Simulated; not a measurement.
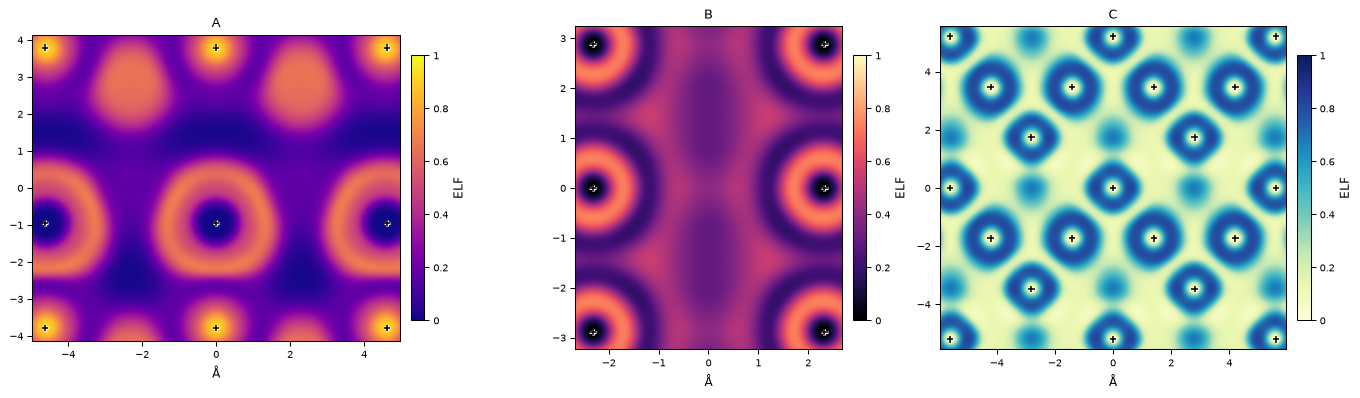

The ELF of 3 systems, each on a plane through atoms (crosses mark nuclei in the plane).

All numbers below come from DFT, PBEsol, PAW with the program's default frozen-core files, scalar-relativistic.

System 1: NbN, the (110) plane of the conventional cell. Space group P6₃/mmc; computed pressure about −15 GPa in this cell.

System 2: Ta, the (100) plane of the conventional cell. Space group R-3m; changed on purpose from its base cell (equal xy, yz and zx shear strains of +1 %, PAW files); computed pressure about −4 GPa in this cell; computed without spin polarisation.

System 3: CdTe, the (010) plane of the conventional cell. Space group P6₃mc; a cell that goes back to a database of computed crystals (as listed there, or changed since), not necessarily the ambient phase.

```
CELL_PARAMETERS angstrom
4.61777 0.00000 0.00000
-2.30889 3.99911 0.00000
0.00000 0.00000 7.57701
ATOMIC_POSITIONS crystal
Cd 0.33333 0.66667 0.00036
Cd 0.66667 0.33333 0.50036
Te 0.33333 0.66667 0.37464
Te 0.66667 0.33333 0.87464
```

Which map belongs to which system?

Answer. Panel A is system 3, CdTe: the plane holds Cd and Te. Cd–Te (2.84 Å): the ELF is about 0.50 at the midpoint. Panel B is system 2, Ta: the plane holds Ta. Panel C is system 1, NbN: the plane holds Nb and N. Nb–N (2.23 Å): the ELF peaks at about 0.80 in the valence shell of N, 0.7 Å from its nucleus, and is about 0.20 at the midpoint (no shared electron pair shows on this line).

Run times: 3 timed runs behind this took 2.6 to 6.2 s of wall time each, on one thread of AMD EPYC 9R45 (Zen 5) or Intel Xeon Platinum 8488C (Sapphire Rapids). Launch command of the longest: `dft run input.yaml --threads 1 --pin off --max-ram 6144MiB --backend cpu --events-out ev --progress --plain --runs-dir out`. The hosts were shared, and the program was a development build.
